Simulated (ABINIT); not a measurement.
System: CoO.

The calculation's input:

```
pp_dirpath "./"
pseudos "Co.GGA_PBE-JTH.xml, O.GGA_PBE-JTH.xml"

acell 5.9787016615 5.9787016615 5.9787016614
rprim
     0.5064237796     0.2923839055     0.8112007195
    -0.5064237796     0.2923839055     0.8112007195
     0.0000000000    -0.5847678109     0.8112007195
ntypat 2
znucl 27 8
natom 2
typat 1 2
xcart
     0.0317218069     0.0882586163    14.5361869228
    -0.0592804483     0.0568386957    10.9301788331
chkprim 0
chksymtnons 0
tolsym 1.0e-6

ecut 707.496042 eV
pawecutdg 48.0

kptopt 1
ngkpt 10 10 10
nshiftk 1
shiftk 0.0 0.0 0.0

ixc 11

nband 16
occopt 3
tsmear 0.05 eV

nsppol 2
spinat
     0.0000000000     0.0000000000     2.0000000000
     0.0000000000     0.0000000000     0.0000000000

nstep 100
tolvrs 1.0e-9

iomode 3
prtwf 0
prteig 0
prtebands 0
prtden 1
prtvha 1
prtvclmb 1
prtpot 1
```

Launched as:

```sh
abinit run.abi > log 2>&1
```

Below, planes, directions and counts refer to the cell of the magnetic structure (a = 5.46 Å, b = 3.20 Å, c = 3.16 Å, α = 90.00°, β = 124.39°, γ = 90.00°).

Space group P1; a cell that goes back to a database of computed crystals (as listed there, or changed since), not necessarily the ambient phase; not relaxed (largest force 0.3 eV/Å); spin-polarised.

Theory: Kohn-Sham DFT of a periodic cell, PBE, JTH PAW PBE v2.0 (ABINIT 10.8.3).

What can the converged valence pseudo-density and spin density tell about the bonding?

Answer. Co–O (1.91 Å): the density is about 0.7 e/Å³ at the midpoint.
Co–O (1.98 Å): ρ at the midpoint is about 0.6 e/Å³.
The largest spin moments sit on Co: +2.4 μB (×2) in one cell of 4 atoms, with smaller moments on O (up to +0.28 μB): parallel main moments, as the calculation's own cell holds one site of this kind. The cell of the calculation (2 atoms) carries 2.8 μB of net spin moment.

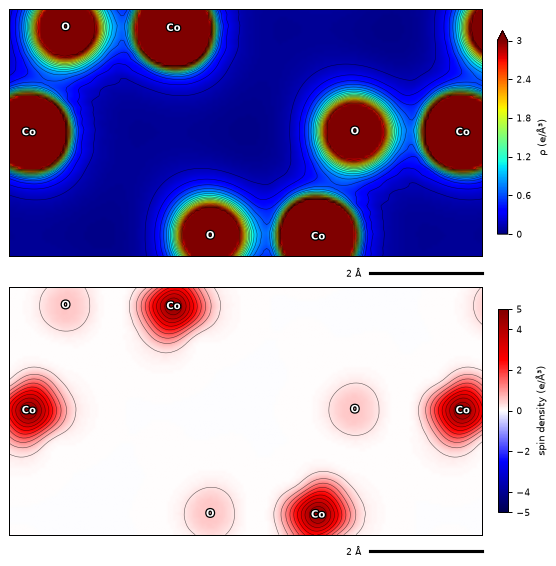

Computed valence pseudo-density and spin density on the (111) plane of the cell of the magnetic structure, in this order. 

Timing: the PBE single point behind this (2 atoms in its input) needed 15 min of wall time on one thread of Arm Neoverse V1. The host was shared with other jobs, which can slow a run.
